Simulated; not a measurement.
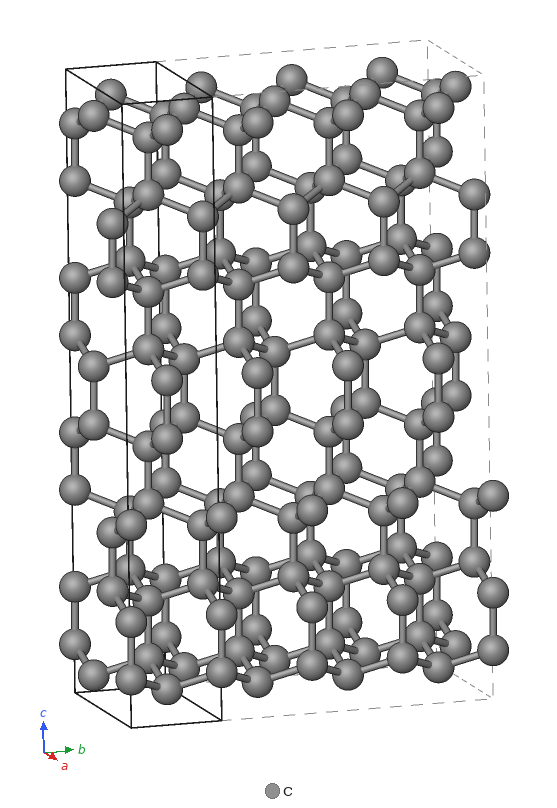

Shown here is a ball-and-stick view of the crystal, taken slightly off an axis. A 1×4×1 array of cells is drawn; the conventional unit cell has the solid edges.

Cell parameters: a = 4.36 Å, b = 2.52 Å, c = 16.63 Å, α = 90.00°, β = 92.51°, γ = 90.00°.

Pairs joined by sticks: C–C up to 1.76 Å (cut-off distances).

The composition is C.

### Which Bravais lattice does it have?

Base-centred monoclinic.

### How highly coordinated are the atoms?

With all contacts inside bonding distance counted, the coordination numbers are C 4.

Origin of the cell: an entry, possibly a prediction, of the Crystallography Open Database. The cell was then strained or its atoms displaced on purpose. The program was used for an electronic-structure calculation on it.

At this level of theory the run's own cell isn't at rest (force components up to 4.8 eV/Å), so its distances can differ from those at equilibrium, the more so the softer the solid.

Time and hardware: the PBE single point behind this (16 atoms in its input) took 10 s of wall time on 2 threads of Intel Xeon Platinum 8488C (Sapphire Rapids), with a peak memory of 0.49 GiB. The host was shared with other jobs. The program was a development build.
